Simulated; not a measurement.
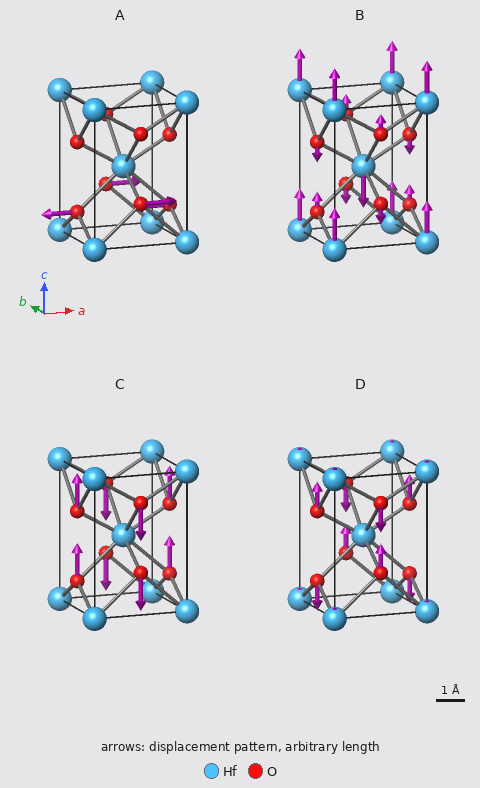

Four optical modes of a crystal of HfO₂ relaxed at 5 GPa at the zone centre, in no order (one member of each degenerate set). Displacements are drawn as purple arrows; their common scale and sign are arbitrary. Style: ball-and-stick. Shown: the cell of the calculation, slightly off an axis.

Method: DFT PBE, scalar-relativistic, plane waves, PAW. Settings: plane-wave cutoff 420 eV; k-point mesh 6 × 6 × 6; occupations fixed; target pressure 5 GPa; no spin polarisation.

Frequencies are those without the non-analytic (LO–TO) term.

> Order them from the lowest to the highest frequency (imaginary ones first).

B (222 cm⁻¹), C (298 cm⁻¹), A (441 cm⁻¹), D (590 cm⁻¹). B, B₁g: All motion is along c; atoms of one kind move against one another, with no net shift of any sublattice; the kinetic energy is shared as Hf 96 %, O 4 %. C, A₁g: The Hf atoms stay at rest; all motion is along c; atoms of one kind move against one another, with no net shift of their sublattice. A, E_g: The Hf atoms hardly move; all motion is along a; atoms of one kind move against one another, with no net shift of their sublattice; the kinetic energy is shared as O 99 %, Hf 1 %. D, B₁g: All motion is along c; atoms of one kind move against one another, with no net shift of any sublattice; the kinetic energy is shared as O 96 %, Hf 4 %.

Run time: the PBE phonon run behind this needed 11 min of wall time on one thread of AMD EPYC 7R43 (Zen 3), with a peak memory of 1.6 GiB. Launch command: `dft run input.yaml --threads 1 --pin off --max-ram 3072MiB --backend cpu --events-out ev --progress --plain --runs-dir out`. The host was shared, and the program was a development build.
